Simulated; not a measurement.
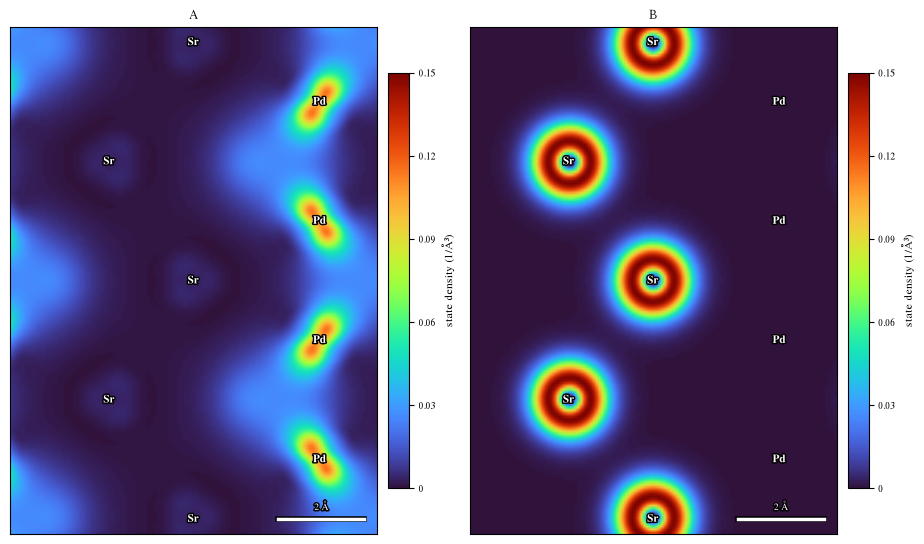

SrPd2: densities of the states in two energy windows, on the (110) plane of the conventional cell.

Space group Fd-3m; the calculation finds a residual pressure of about 4 GPa at this fixed cell.

Theory: DFT PBE, scalar-relativistic, plane waves, PAW.

The plotted fields are those of the smooth pseudo-waves, so they aren't physical inside the PAW spheres.

Match the panels to the energy ranges (zero at the Fermi level): −17.7 to −17.0 eV and −6.0 to −4.0 eV.

Answer. Panel A: −6.0 to −4.0 eV, the lower third of the occupied valence band, mainly Pd 4d (80 %) and Sr 5s (20 %).
Panel B: −17.7 to −17.0 eV, a separate group of bands (semicore or deep states), mainly Sr 4p (over 95 %).
The characters are Löwdin shares on a minimal set of atomic orbitals.

Run times: of two timed runs behind this (inputs of 6 atoms), the shorter took 17 s of wall time and the longer 27 s, on 2 threads of Arm Neoverse N1. The hosts were shared, and the program was a development build.
